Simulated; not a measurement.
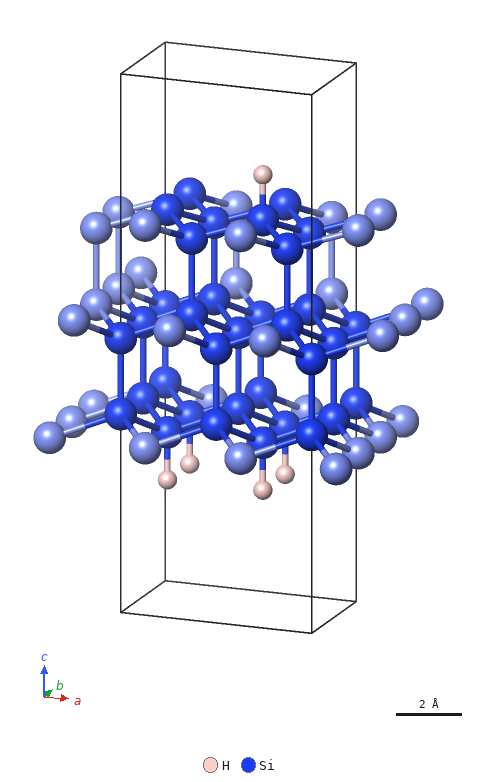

The starting structure (ball-and-stick view of the cell of the calculation, with the vacuum cut short, seen slightly off an axis; neighbours outside the cell are drawn fainter). Near neighbours in the crystal (not all of them lie inside the picture): H has 1 Si at 1.42 to 1.49 Å; Si has 1 H at 1.42 to 1.49 Å and 3 Si at 2.33 to 2.38 Å; Si has 4 Si at 2.33 to 2.40 Å; Si has 3 Si at 2.33 Å.

**Run report: Si$_{24}$H$_{5}$, geometry relaxation (part 1 of 4)**

The run: geometry relaxation of Si$_{24}$H$_{5}$ (slab, 29 atoms in the cell). Method and program: DFT RPBE, scalar-relativistic, plane waves, PAW, spin-polarised.

The structure derives from an entry of the Crystallography Open Database. The input holds or restrains some coordinates.

### What the program printed
```
Engine: dft, aarch64-unknown-linux-gnu
Pseudopotentials: kind: paw
Pseudopotential: H, paw, valence charge 1, recommended cutoff 420 eV (normal), H.paw
Pseudopotential: Si, paw, valence charge 4, recommended cutoff 420 eV (normal), Si.paw
Functional definition: RPBE
  parameter kappa = 0.804
  parameter beta = 0.06672455060314922
  exchange = rpbe_x(kappa = kappa, mu = beta*pi^2/3)
  correlation = pbe_c(beta = beta)
Crystal: 29 atoms, lattice volume = 1449.061 Å³
Basis set: ecut = 420 eV, 28227 PW (Γ), exchange–correlation on 108×108×384 points (8 copies of the dense FFT grid, shifted against one another)
Bands: 80, of which v1, the nominal top of the filled ones, is band 51 counted from 1 (50 counted from 0)
Symmetry: 6 space group operations
k-points: 7 of 36 (time reversal used)
Non-local potential: H, projectors of the file, l = 0: 2, l = 1: 1
Non-local potential: Si, projectors of the file, l = 0: 2, l = 1: 2, l = 2: 2
PAW form: soft (Blöchl's): semilocal exchange-correlation on the pseudo side does not see the compensation charge
PAW frozen core: Si, regenerated for the run's functional, and the local potential with it (the file was generated under x = pbe(κ = 0.804, μ = 0.2195149727645171), c = pbe(β = 0.06672455060314922))
PAW one-centre angular grid: H, 110 points (default); XC on 64 Gauss nodes
PAW one-centre angular grid: Si, 110 points (default); XC on 64 Gauss nodes
Initial density: superposition of atomic densities (neutral atoms: chi_scale 0, normalization atom)
Starting moments: Σ|m| = 1 μB on 1 of 29 sites
Initial wavefunctions: pseudopotential atomic-orbital guess
Functional: x = rpbe, c = pbe(β = 0.06672455060314922)
SCF iter   1: F=—  HF=-15411.992992 eV  |F-HF|=—  |Δ(HF+E_count)|=         —  Δρ=1.72e-2 (↑1.56e-2 ↓1.72e-2)  dr2=1.37e1  dr2_m=2.48e-1  M=0.010 μB ∫|m|=0.314 μB  β_m=0.30  ethr=3.10e-3  p=-0.000 e·Å  D=-2.02e-8 V/Å  ΔV_dip=0.00 eV  dr2_dipole=1.43e-1  V_vac-E_F(+/−)=6.04/6.04 eV  ⟨swp⟩=7.7  Hψ=6125  notcnv=0  defer=112
efield: sawtooth ramp at fractional position 0.9366 (placed from the atoms, in the widest stretch of the axis that holds none; the zero of the levels goes with the place), width 0.1000; the density the first Hamiltonian is built on has a dipole p = -0.000 e·Å; the dipole correction subtracts the counter field D = -2.02e-8 V/Å, which shifts the + side's vacuum level by +0.00 eV against the − side's; the planar-averaged density in the ramp window peaks in size at 7.7e-7 e/Å³
preconditioner: auto → Resta (q_TF=auto, 1.750 Å⁻¹)  ε∞=2.4  [insulator: Δε(μ)=0.055 eV  Ē_g=8.172 eV  σ=0.050 eV  W_gap=0.57  n_scr=122 (ndim 8)  ℏωp=9.8 eV  f_vac=0.555  D(μ)=7.32/eV (n_scr^D=14)  ε∞_Penn≈2.4  vacuum switching on, ρ_ref=4.8e-3 e/Å³]
spin=Collinear: Resta preconditioning applied to the charge; magnetization (m = ρ↑ − ρ↓) channel mixes plain (no charge-response kernel on spin).
SCF iter   2: F=—  HF=-15410.784036 eV  |F-HF|=—  |Δ(HF+E_count)|=    1.21e0  Δρ=1.24e-2 (↑1.09e-2 ↓1.24e-2)  dr2=6.76e0  dr2_m=1.66e-1  M=0.004 μB ∫|m|=0.224 μB  β_m=0.30  ethr=3.10e-3  p=0.191 e·Å  D=2.39e-2 V/Å  ΔV_dip=-0.66 eV  dr2_dipole=6.41e-2  V_vac-E_F(+/−)=5.47/6.13 eV  ⟨swp⟩=2.1  Hψ=1510  notcnv=0  defer=205  κ⁻¹=1.0e0(r=1)
SCF iter   3: F=—  HF=-15409.683823 eV  |F-HF|=—  |Δ(HF+E_count)|=    1.10e0  Δρ=5.97e-3 (↑5.12e-3 ↓5.97e-3)  dr2=1.65e0  dr2_m=1.02e-1  M=0.001 μB ∫|m|=0.161 μB  β_m=0.30  ethr=3.10e-3  p=-0.055 e·Å  D=-6.85e-3 V/Å  ΔV_dip=0.19 eV  dr2_dipole=9.59e-2  V_vac-E_F(+/−)=5.08/4.89 eV  ⟨swp⟩=2.4  Hψ=2452  notcnv=0  defer=299  κ⁻¹=6.6e-1(r=2)
SCF iter   4: F=—  HF=-15409.522000 eV  |F-HF|=—  |Δ(HF+E_count)|=   1.62e-1  Δρ=2.67e-3 (↑2.67e-3 ↓2.20e-3)  dr2=1.09e-1  dr2_m=5.99e-2  M=0.000 μB ∫|m|=0.127 μB  β_m=0.30  ethr=1.63e-3  p=0.014 e·Å  D=1.73e-3 V/Å  ΔV_dip=-0.05 eV  dr2_dipole=5.65e-3  V_vac-E_F(+/−)=4.59/4.64 eV  ⟨swp⟩=2.3  Hψ=1401  notcnv=0  defer=310  κ⁻¹=1.4e-2(r=3)
SCF iter   5: F=—  HF=-15409.578959 eV  |F-HF|=—  |Δ(HF+E_count)|=   5.70e-2  Δρ=1.78e-3 (↑1.78e-3 ↓1.66e-3)  dr2=2.59e-2  dr2_m=3.42e-2  M=-0.001 μB ∫|m|=0.100 μB  β_m=0.30  ethr=1.08e-4  p=-0.037 e·Å  D=-4.68e-3 V/Å  ΔV_dip=0.13 eV  dr2_dipole=3.20e-4  V_vac-E_F(+/−)=4.57/4.44 eV  ⟨swp⟩=2.4  Hψ=1874  notcnv=0  defer=310  κ⁻¹=3.1e-3(r=4)
SCF iter   6: F=—  HF=-15409.614161 eV  |F-HF|=—  |Δ(HF+E_count)|=   3.52e-2  Δρ=1.31e-3 (↑1.31e-3 ↓1.23e-3)  dr2=5.71e-3  dr2_m=1.97e-2  M=-0.002 μB ∫|m|=0.080 μB  β_m=0.30  ethr=2.57e-5  p=-0.039 e·Å  D=-4.86e-3 V/Å  ΔV_dip=0.13 eV  dr2_dipole=1.35e-4  V_vac-E_F(+/−)=4.51/4.38 eV  ⟨swp⟩=2.0  Hψ=1364  notcnv=0  defer=310  κ⁻¹=4.7e-4(r=5)
SCF iter   7: F=—  HF=-15409.632198 eV  |F-HF|=—  |Δ(HF+E_count)|=   1.80e-2  Δρ=9.55e-4 (↑9.04e-4 ↓9.55e-4)  dr2=7.92e-4  dr2_m=1.13e-2  M=-0.003 μB ∫|m|=0.064 μB  β_m=0.30  ethr=5.66e-6  p=-0.047 e·Å  D=-5.87e-3 V/Å  ΔV_dip=0.16 eV  dr2_dipole=1.85e-5  V_vac-E_F(+/−)=4.50/4.34 eV  ⟨swp⟩=2.0  Hψ=1687  notcnv=0  defer=310  κ⁻¹=1.9e-5(r=6)
SCF iter   8: F=—  HF=-15409.640600 eV  |F-HF|=—  |Δ(HF+E_count)|=   8.40e-3  Δρ=7.06e-4 (↑7.06e-4 ↓7.05e-4)  dr2=7.39e-5  dr2_m=6.60e-3  M=-0.003 μB ∫|m|=0.052 μB  β_m=0.30  ethr=7.84e-7  p=-0.045 e·Å  D=-5.58e-3 V/Å  ΔV_dip=0.15 eV  dr2_dipole=9.71e-6  V_vac-E_F(+/−)=4.50/4.34 eV  ⟨swp⟩=2.4  Hψ=1710  notcnv=0  defer=310
Mixer restart at iter 8: flushing history
spin-set hold released at iteration 8 (site moments contracting): the magnetisation degrees of freedom join the quasi-Newton model from the next iteration; the mixer history was flushed
SCF iter   9: F=—  HF=-15409.644846 eV  |F-HF|=—  |Δ(HF+E_count)|=   4.25e-3  Δρ=5.42e-4 (↑5.37e-4 ↓5.42e-4)  dr2=2.86e-5  dr2_m=3.86e-3  M=-0.003 μB ∫|m|=0.043 μB  β_m=0.68  ethr=2.23e-8  p=-0.046 e·Å  D=-5.77e-3 V/Å  ΔV_dip=0.16 eV  dr2_dipole=3.51e-6  V_vac-E_F(+/−)=4.50/4.34 eV  ⟨swp⟩=31.6  Hψ=16698  notcnv=0  κ⁻¹=1.0e0(r=1)
density mixer auto → broyden: gapped, with many states about μ (density of states about μ 0.41 of a free-electron gas's, 122 screened modes)
SCF iter  10: F=—  HF=-15409.650888 eV  |F-HF|=—  |Δ(HF+E_count)|=   6.04e-3  Δρ=7.75e-5 (↑6.97e-5 ↓7.75e-5)  dr2=1.56e-4  dr2_m=7.02e-5  M=-0.004 μB ∫|m|=0.012 μB  β_m=0.40  ethr=2.23e-8  p=-0.043 e·Å  D=-5.35e-3 V/Å  ΔV_dip=0.15 eV  dr2_dipole=6.68e-5  V_vac-E_F(+/−)=4.50/4.35 eV  ⟨swp⟩=25.6  Hψ=16645  notcnv=0  κ⁻¹=6.0e-2(r=2)
SCF iter  11: F=—  HF=-15409.650987 eV  |F-HF|=—  |Δ(HF+E_count)|=   9.84e-5  Δρ=3.54e-5 (↑3.37e-5 ↓3.54e-5)  dr2=2.12e-6  dr2_m=1.57e-5  M=-0.004 μB ∫|m|=0.008 μB  β_m=0.63  ethr=2.23e-8  p=-0.046 e·Å  D=-5.69e-3 V/Å  ΔV_dip=0.16 eV  dr2_dipole=5.33e-8  V_vac-E_F(+/−)=4.50/4.34 eV  ⟨swp⟩=17.0  Hψ=10525  notcnv=0  κ⁻¹=1.3e-3(r=3)
SCF iter  12: F=—  HF=-15409.651032 eV  |F-HF|=—  |Δ(HF+E_count)|=   4.51e-5  Δρ=1.03e-5 (↑1.01e-5 ↓1.03e-5)  dr2=2.62e-7  dr2_m=1.35e-6  M=-0.004 μB ∫|m|=0.005 μB  β_m=1.20  ethr=2.10e-9  p=-0.046 e·Å  D=-5.69e-3 V/Å  ΔV_dip=0.16 eV  dr2_dipole=1.66e-8  V_vac-E_F(+/−)=4.50/4.34 eV  ⟨swp⟩=17.2  Hψ=10433  notcnv=0  κ⁻¹=4.1e-4(r=4)
SCF iter  13: F=-15409.651037 eV  HF=-15409.651037 eV  |F-HF|=1.63e-7  |Δ(HF+E_count)|=   5.17e-6  Δρ=1.08e-6 (↑1.08e-6 ↓9.73e-7)  dr2=6.65e-8  dr2_m=3.39e-9  M=-0.004 μB ∫|m|=0.004 μB  ethr=2.59e-10  p=-0.046 e·Å  D=-5.70e-3 V/Å  ΔV_dip=0.16 eV  dr2_dipole=2.79e-10  V_vac-E_F(+/−)=4.50/4.34 eV  ⟨swp⟩=13.9  Hψ=9576  notcnv=0
WARN: the starting moments were not kept: the SCF closed with an absolute magnetisation of 4.1e-3 μB, where they sum to 1 μB in size (1 site). That is at most 0.1 of that sum. Measured as dr2_m measures the in/out step, that magnetisation stands 6.3e-7 eV from none, at or under the dr2_threshold of 2.3e-5 eV: it is no larger than a step whose dr2_m would equal this threshold. The system may hold no moment; this SCF shows only that its start led to no more than that. To try another start: raise the starting moments (crystal.atoms[].spin, magnetization.per_species, magnetization.initial_magnetization, or on a non-collinear deck that types none of these the spinor_matrix: blocks that start its atoms; where the total moment is fixed, keep their sum and leave initial_magnetization as it is; typed ones take the place of any that the run laid by itself, positive ones on a crystal's lanthanoids without a Hubbard term where scf.initial_density.shell_occupations: [] is typed) or, if the notice of its spin-set hold's release reads "site moments contracting" or "site moments show no strong build", lengthen the hold (scf.mixing.spin_hold: { on: { confirm: 4 } }). Each may lead to a state that holds a moment. A second SCF, from the converged charge density, with the starting moments and any scf.initial_density.shell_occupations laid on it anew, would have followed, and was not run: the deck does not ask for one (magnetization.retry_lost_moments is false, the default). To let it run, set magnetization.retry_lost_moments: true and run the deck again, where that key's refused combinations let it; where memory then withholds it, that run's warning says so.
SCF 1 converged in 13 iterations: F = -15409.651037 eV  dr2 = 6.65e-8
  greatest PAW one-centre occupation: 0.655 electrons in one spin orbital (limit 2), on the Si atom at site 26 (counted from 0), in its partial waves of l = 0
relax step   1: F+E_penalty+E_count = -15409.65103699 eV  Δ(F+E_penalty+E_count) = +0.000e0 eV  max|allowed force component| = 1.693e0 eV/Å  Δτ_max = 0.0000 Å  (13 SCF iters, dr2 threshold 2.25e-5 eV, accepted)
Initial density: handed on by an earlier stage of this run
Starting moments: Σ|m| = 1 μB on 1 of 29 sites; this step starts from the density that it was given
Initial wavefunctions: those handed on with the density
iter 1 solved again at ethr=1.50e-4 eV; its pass at ethr=3.10e-3 eV (dr2=1.51e-1 eV) is discarded
SCF iter   1: F=—  HF=-15409.677203 eV  |F-HF|=—  |Δ(HF+E_count)|=         —  Δρ=3.32e-3 (↑1.59e-3 ↓3.32e-3)  dr2=1.49e-1  dr2_m=4.55e-2  M=-0.004 μB ∫|m|=0.117 μB  β_m=0.30  ethr=1.50e-4  p=-0.046 e·Å  D=-5.70e-3 V/Å  ΔV_dip=0.16 eV  dr2_dipole=5.14e-4  V_vac-E_F(+/−)=4.50/4.34 eV  ⟨swp⟩=1.9  Hψ=3957  notcnv=0  defer=308
efield: sawtooth ramp at fractional position 0.9366 (handed on by an earlier solve), width 0.1000; the density the first Hamiltonian is built on has a dipole p = -0.046 e·Å; the dipole correction subtracts the counter field D = -5.70e-3 V/Å, which shifts the + side's vacuum level by +0.16 eV against the − side's; the planar-averaged density in the ramp window peaks in size at 1.1e-6 e/Å³
preconditioner: auto → Resta (q_TF=auto, 1.750 Å⁻¹)  ε∞=2.5  [insulator: Δε(μ)=0.098 eV  Ē_g=7.963 eV  σ=0.050 eV  W_gap=0.83  n_scr=122 (ndim 8)  ℏωp=9.8 eV  f_vac=0.576  D(μ)=5.14/eV (n_scr^D=6)  ε∞_Penn≈2.5  vacuum switching on, ρ_ref=4.6e-3 e/Å³]
spin=Collinear: Resta preconditioning applied to the charge; magnetization (m = ρ↑ − ρ↓) channel mixes plain (no charge-response kernel on spin).
SCF iter   2: F=—  HF=-15409.718308 eV  |F-HF|=—  |Δ(HF+E_count)|=   4.11e-2  Δρ=2.44e-3 (↑1.15e-3 ↓2.44e-3)  dr2=6.29e-2  dr2_m=2.71e-2  M=-0.005 μB ∫|m|=0.091 μB  β_m=0.30  ethr=1.48e-4  p=-0.057 e·Å  D=-7.06e-3 V/Å  ΔV_dip=0.20 eV  dr2_dipole=1.15e-4  V_vac-E_F(+/−)=4.51/4.31 eV  ⟨swp⟩=1.9  Hψ=1059  notcnv=0  defer=308  κ⁻¹=1.0e0(r=1)
density mixer auto → broyden: gapped, with many states about μ (density of states about μ 0.41 of a free-electron gas's, 122 screened modes)
SCF iter   3: F=—  HF=-15409.765064 eV  |F-HF|=—  |Δ(HF+E_count)|=   4.68e-2  Δρ=8.49e-4 (↑5.31e-4 ↓8.49e-4)  dr2=6.98e-3  dr2_m=5.15e-3  M=-0.005 μB ∫|m|=0.048 μB  β_m=0.44  ethr=6.23e-5  p=-0.043 e·Å  D=-5.39e-3 V/Å  ΔV_dip=0.15 eV  dr2_dipole=8.68e-4  V_vac-E_F(+/−)=4.50/4.35 eV  ⟨swp⟩=2.2  Hψ=1452  notcnv=0  defer=308  κ⁻¹=1.3e-1(r=2)
SCF iter   4: F=—  HF=-15409.773826 eV  |F-HF|=—  |Δ(HF+E_count)|=   8.76e-3  Δρ=3.74e-4 (↑3.31e-4 ↓3.74e-4)  dr2=1.58e-3  dr2_m=1.41e-3  M=-0.005 μB ∫|m|=0.031 μB  β_m=1.20  ethr=6.91e-6  p=-0.054 e·Å  D=-6.80e-3 V/Å  ΔV_dip=0.19 eV  dr2_dipole=9.86e-5  V_vac-E_F(+/−)=4.50/4.31 eV  ⟨swp⟩=2.0  Hψ=1679  notcnv=0  defer=310  κ⁻¹=2.5e-2(r=3)
SCF iter   5: F=—  HF=-15409.777196 eV  |F-HF|=—  |Δ(HF+E_count)|=   3.37e-3  Δρ=6.38e-5 (↑6.38e-5 ↓6.14e-5)  dr2=1.23e-4  dr2_m=3.33e-5  M=-0.005 μB ∫|m|=0.010 μB  β_m=1.20  ethr=1.56e-6  p=-0.049 e·Å  D=-6.11e-3 V/Å  ΔV_dip=0.17 eV  dr2_dipole=7.57e-8  V_vac-E_F(+/−)=4.49/4.32 eV  ⟨swp⟩=3.0  Hψ=1710  notcnv=0  defer=310  κ⁻¹=2.2e-3(r=4)
iter 6 did not close the SCF: its close was put off for a magnetic moment that had not settled (scf_convergence_deferred on its scf_iter line)
SCF iter   6: F=-15409.777261 eV  HF=-15409.777249 eV  |F-HF|=1.22e-5  |Δ(HF+E_count)|=   5.26e-5  Δρ=2.32e-5 (↑2.13e-5 ↓2.32e-5)  dr2=3.17e-5  dr2_m=9.86e-7  M=-0.005 μB ∫|m|=0.006 μB  β_m=1.20  ethr=9.90e-8  p=-0.048 e·Å  D=-5.99e-3 V/Å  ΔV_dip=0.17 eV  dr2_dipole=1.52e-6  V_vac-E_F(+/−)=4.49/4.32 eV  ⟨swp⟩=23.3  Hψ=13012  notcnv=0  κ⁻¹=5.0e-4(r=5)
SCF iter   7: F=-15409.777267 eV  HF=-15409.777262 eV  |F-HF|=5.23e-6  |Δ(HF+E_count)|=   1.33e-5  Δρ=1.43e-5 (↑1.43e-5 ↓1.34e-5)  dr2=1.26e-5  dr2_m=9.81e-8  M=-0.005 μB ∫|m|=0.006 μB  ethr=3.14e-8  p=-0.047 e·Å  D=-5.88e-3 V/Å  ΔV_dip=0.16 eV  dr2_dipole=2.01e-7  V_vac-E_F(+/−)=4.48/4.32 eV  ⟨swp⟩=14.4  Hψ=8895  notcnv=0
the starting moments were not kept: the SCF closed with an absolute magnetisation of 5.7e-3 μB, where they sum to 1 μB in size (1 site). That is at most 0.1 of that sum. Measured as dr2_m measures the in/out step, that magnetisation stands 1.1e-6 eV from none, at or under the dr2_threshold of 1.0e-4 eV: it is no larger than a step whose dr2_m would equal this threshold.
SCF 2 converged in 7 iterations: F = -15409.777267 eV  dr2 = 1.26e-5
  greatest PAW one-centre occupation: 0.656 electrons in one spin orbital (limit 2), on the Si atom at site 26 (counted from 0), in its partial waves of l = 0
relax step   2: F+E_penalty+E_count = -15409.77726723 eV  Δ(F+E_penalty+E_count) = -1.262e-1 eV  max|allowed force component| = 6.127e-1 eV/Å  Δτ_max = 0.1942 Å  (7 SCF iters, dr2 threshold 1.00e-4 eV, accepted)
```

The RPBE relaxation behind this (29 atoms in its input) took 14 min on 2 threads of Arm Neoverse V1, with a peak memory of 2.5 GiB. Command: `dft run input.yaml --threads 2 --pin off --max-ram 5120MiB --backend cpu --events-out ev --progress --plain --runs-dir out`. The host was shared, and the program was a development build.
